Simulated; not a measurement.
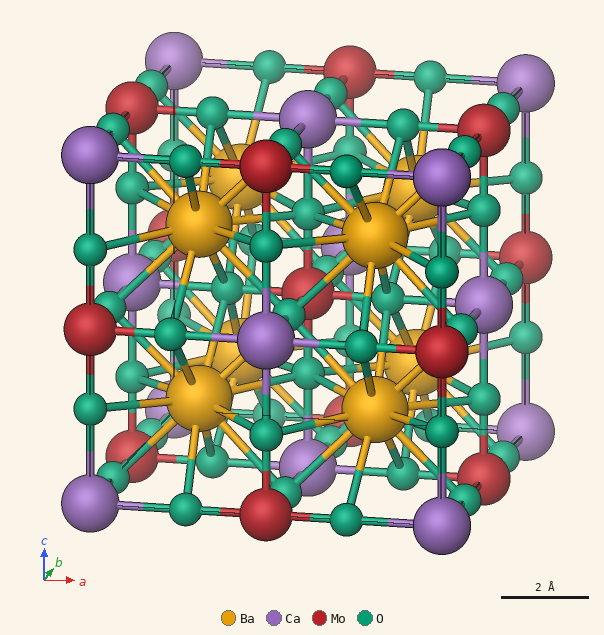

Crystal structure, ball-and-stick style, seen slightly off an axis. The wireframe shows the conventional unit cell.

Ba2CaMoO6, double perovskite (elpasolite, K₂NaAlF₆ type), space group Fm-3m (No. 225), a = 8.391 Å, b = 8.391 Å, c = 8.391 Å, α = 90.00°, β = 90.00°, γ = 90.00°. Provenance: a structure listed in the Materials Project. Earlier steps of the study may have refined or changed the cell and positions. It was run through an electronic-structure code as a DFT input.

This one geometry was computed with an electronic-structure code (DFT, plane waves, PAW) at six levels of theory: dielectric-dependent PBE0 (fraction 1/eps_inf of PBE), PBE0, LC-wPBE, PBE, LDA and HSE06. It was relaxed beforehand with r2SCAN.

Which level gives the highest pressure at this volume, and what does that say about its equilibrium volume?

Answer. Highest: PBE (3.0 GPa), which points to the largest equilibrium volume. Lowest, with the smallest volume: LDA (-6.2 GPa). Levels within 0.5 GPa of each other can't be told apart.

How does the band gap change with the level of theory?

Answer. LDA: a gap of 2.10 eV, indirect; PBE: a gap of 2.18 eV, indirect; HSE06: a gap of 3.46 eV, indirect; dielectric-dependent PBE0 (fraction 1/eps_inf of PBE): a gap of 3.86 eV, indirect; PBE0: a gap of 4.21 eV, indirect; LC-wPBE: a gap of 8.77 eV, indirect.

Collect the results in a table.

Answer.
| level | cutoff (eV) | k-mesh of the run's cell | gap (eV) | pressure (GPa) |
| --- | --- | --- | --- | --- |
| dielectric-dependent PBE0 (fraction 1/eps_inf of PBE) | 420 | 4×4×4 | 3.86 | -1.1 |
| PBE0 | 420 | 4×4×4 | 4.21 | -1.9 |
| LC-wPBE | 420 | 4×4×4 | 8.77 | -3.6 |
| PBE | 420 | 6×6×6 | 2.18 | 3.0 |
| LDA | 420 | 6×6×6 | 2.10 | -6.2 |
| HSE06 | 420 | 4×4×4 | 3.46 | -1.8 |

Gaps are taken on the k-mesh, the band path or extra points of each run.

Cost: 6 timed runs behind this (inputs of 10 atoms) took 4.2 to 60 s of wall time each (median 39 s), on 2 threads of AMD EPYC 7R13 (Zen 3), plus one NVIDIA H100 GPU for 4 of the runs. Among them: LDA single point, 4.2 s on 2 threads; PBE band structure, 6.8 s on 2 threads; LC-wPBE single point, 32 s on one NVIDIA H100 GPU, with 2 threads; PBE0 single point, 46 s on one NVIDIA H100 GPU, with 2 threads; HSE06 single point, 47 s on one NVIDIA H100 GPU, with 2 threads. The times give a sense of scale, and aren't a controlled comparison. The hosts were shared, so the times are rough. The program was a development build.
